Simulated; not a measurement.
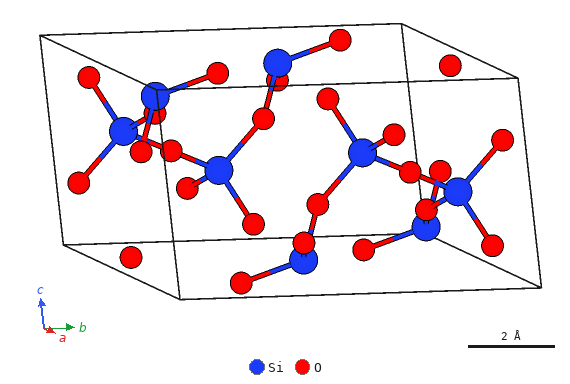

The figure gives a ball-and-stick picture of the atoms, viewed slightly off an axis. Thin lines show the conventional unit cell, with boundary atoms drawn in all their periodic places.

SiO₂, space group C2/c (No. 15), a = 10.68 Å, b = 8.71 Å, c = 5.14 Å, α = 90.00°, β = 114.77°, γ = 90.00°.

Theory: DFT r2SCAN, scalar-relativistic, plane waves, PAW. Numerical settings: plane-wave cutoff 500 eV, k-points about 0.24 Å⁻¹ apart, Gaussian smearing of 0.02 eV, no spin polarisation.

Q: How large a gap does the method give, if there is one?

A: An insulator at this level, with a gap of 6.40 eV.

Q: Give the pressure and its sign.

A: The computed pressure is -0.1 GPa, close to zero.

Source of the structure: a structure listed in the Materials Project. Later steps of the study changed the cell or its atoms. The program was used for an electronic-structure calculation on it.

Time and hardware: the run behind this (12 atoms in its input, 3 SCF iterations) took 80 s (wall time) on 2 threads of Intel Xeon Platinum 8488C (Sapphire Rapids), with a peak memory of 1.5 GiB. The host was shared, and the program was a development build.
